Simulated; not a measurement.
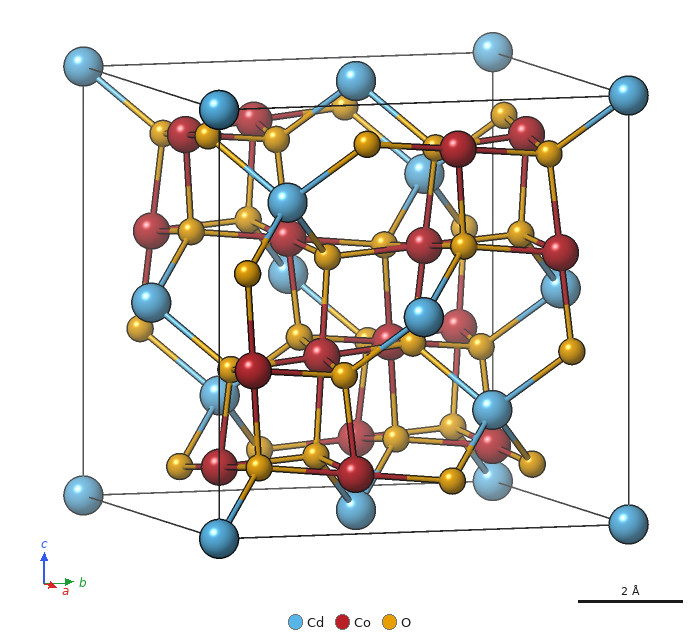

The image is a ball-and-stick drawing of a crystal, viewed slightly off an axis. Atoms at the boundary of the conventional unit cell (the box) are drawn once for each face, edge or corner they touch.

CdCo$_{2}$O$_{4}$, spinel, space group Fd-3m (No. 227), a = 8.344 Å, b = 8.344 Å, c = 8.344 Å, α = 90.00°, β = 90.00°, γ = 90.00°. Provenance: a structure listed in the Materials Project. Earlier steps of the study may have refined or changed the cell and positions. A calculation with the program used it as input.

This one geometry was computed with an electronic-structure code (DFT, plane waves, PAW) at five levels of theory: PBE, r2SCAN, PBE with spin-orbit coupling, PBE0 and HSE06. It was relaxed beforehand with r2SCAN.

Q: Which level gives the highest pressure at this volume, and what does that say about its equilibrium volume?

A: Highest: PBE (6.1 GPa) and PBE with spin-orbit coupling (6.2 GPa), which points to the largest equilibrium volume. Lowest, with the smallest volume: PBE0 (-1.6 GPa) and HSE06 (-1.5 GPa). Levels within 0.5 GPa of each other can't be told apart.

Q: How does the band gap change with the level of theory?

A: PBE with spin-orbit coupling: a gap of 0.72 eV, direct; PBE: a gap of 0.73 eV, indirect, though the smallest direct gap is only 6 meV larger; r2SCAN: a gap of 1.53 eV, indirect; HSE06: a gap of 3.74 eV, indirect; PBE0: a gap of 4.50 eV, indirect.

Q: Collect the results in a table.

A:
| level | cutoff (eV) | k-mesh of the run's cell | gap (eV) | pressure (GPa) |
| --- | --- | --- | --- | --- |
| PBE | 420 | 6×6×6 | 0.73 | 6.1 |
| r2SCAN | 500 | 6×6×6 | 1.53 | 0.0 |
| PBE with spin-orbit coupling | 420 | 6×6×6 | 0.72 | 6.2 |
| PBE0 | 420 | 4×4×4 | 4.50 | -1.6 |
| HSE06 | 420 | 4×4×4 | 3.74 | -1.5 |

Gaps are taken on the k-mesh, the band path or extra points of each run.

Run times: 5 timed runs behind this (inputs of 14 atoms) needed 9 s to 1.8 min of wall time each (median 11 s), on one NVIDIA H100 GPU, with 2 threads of AMD EPYC 7R13 (Zen 3). For example: PBE band structure, 10 s; r2SCAN single point, 11 s; HSE06 single point, 1.8 min; PBE0 single point, 1.8 min. The times give a sense of scale, and aren't a controlled comparison. The hosts were shared with other jobs. The program was a development build.
